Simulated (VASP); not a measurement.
System: zincblende GaAs, space group F-43m, 2 atoms in the primitive cell.

```cif
data_structure
_symmetry_space_group_name_H-M 'F-43m'
_symmetry_Int_Tables_number 216
_cell_length_a 5.7502
_cell_length_b 5.7502
_cell_length_c 5.7502
_cell_angle_alpha 90.000
_cell_angle_beta 90.000
_cell_angle_gamma 90.000
_cell_volume 190.13
loop_
_atom_site_label
_atom_site_type_symbol
_atom_site_symmetry_multiplicity
_atom_site_Wyckoff_symbol
_atom_site_fract_x
_atom_site_fract_y
_atom_site_fract_z
_atom_site_occupancy
Ga1 Ga 4 a 0.00000 0.00000 0.00000 1
As1 As 4 c 0.25000 0.25000 0.25000 1
```

Method: PBE, VASP PAW PBE potentials, release 64 (Ga_d, As), no spin polarisation, no spin-orbit coupling, 8×8×8 k mesh, 520 eV cutoff, Gaussian smearing of 0.02 eV (VASP 6.6.1).

What will the band structure look like? The path is Γ–X–W–K–Γ–L–U–W–L–K|U–X.

The bands leave a gap. The gap along this path is 0.14 eV and direct: both edges lie at Γ. Three bands meet at the valence-band top at Γ: it is triply degenerate (spin aside). The direct gaps are 0.14 eV at Γ, 4.10 eV at U and 4.10 eV at K.

Spin-orbit coupling is left out, which matters for As. LDA, GGA and most meta-GGA functionals understate gaps. The cell was derived from a database entry in an earlier step, so it needn't be the measured one.

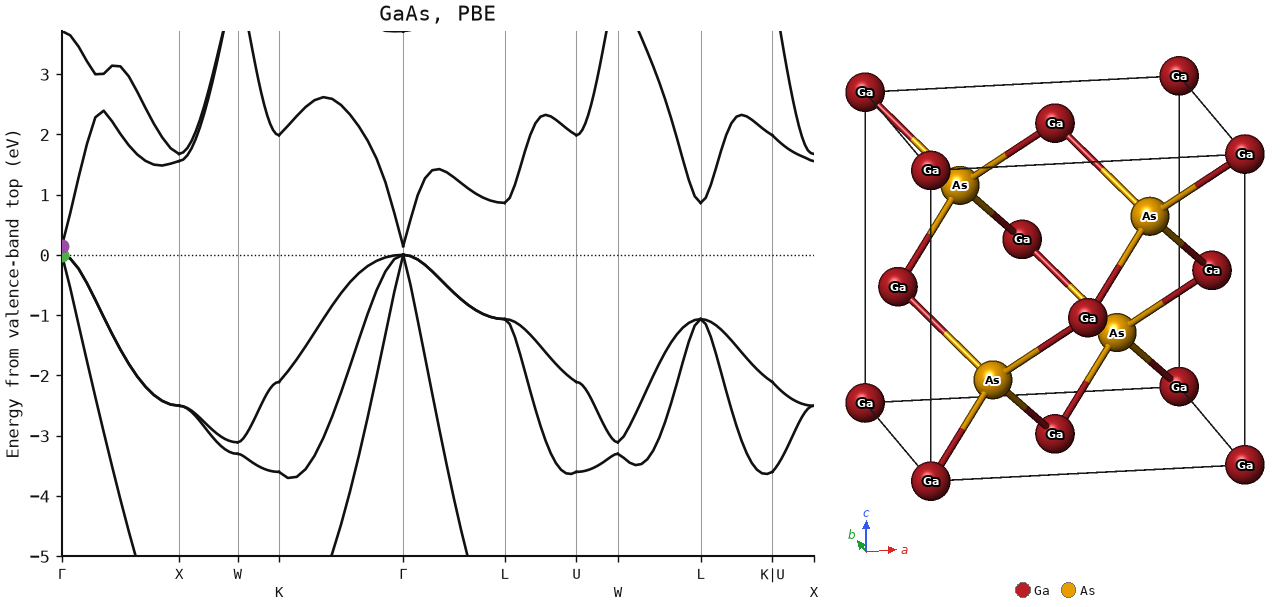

Band structure, beside the structure. Energies are counted from the top of the valence band.

Run time: the PBE band structure behind this (2 atoms in its input) took 56 s on one MPI rank of Intel Xeon Platinum 8259CL (Skylake/Cascade Lake). Command: `mpirun -np 1 vasp_std > vasp.out`. The host was shared with other jobs.
